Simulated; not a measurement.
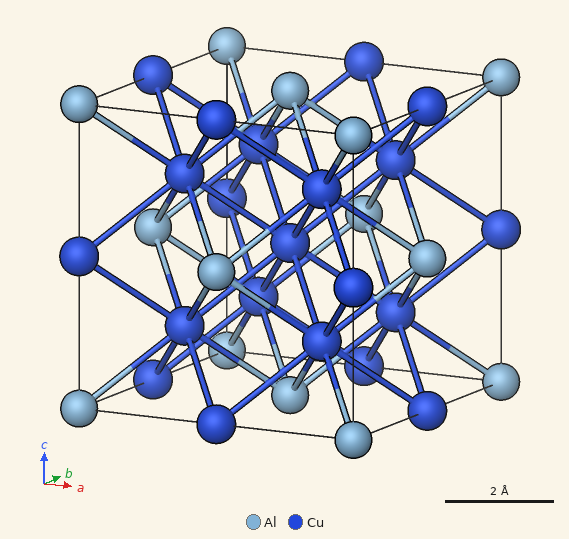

Structure drawing (ball-and-stick), viewed from a general direction. The parallelepiped is the conventional unit cell.

AlCu3, space group Fm-3m (No. 225), a = 5.78 Å, b = 5.78 Å, c = 5.78 Å, α = 90.00°, β = 90.00°, γ = 90.00°.

Theory: DFT r2SCAN, scalar-relativistic, plane waves, PAW. Numerical settings: 500 eV cutoff, k-points about 0.16 Å⁻¹ apart, Gaussian smearing of 0.1 eV, no spin polarisation.

### What is the electronic character?

No gap: in this calculation bands cross the Fermi level.

### State the hydrostatic pressure.

The computed pressure is 0.4 GPa (compressed: it would expand).

The cell started as a structure listed in the Materials Project. Earlier steps of the study may have refined or changed the cell and positions. A calculation with the program used it as input.

The r2SCAN single point behind this (4 atoms in its input) needed 22 s of wall time on one thread of Arm Neoverse V1, with a peak memory of 0.5 GiB. The host was shared, so the time is rough. The program was a development build.
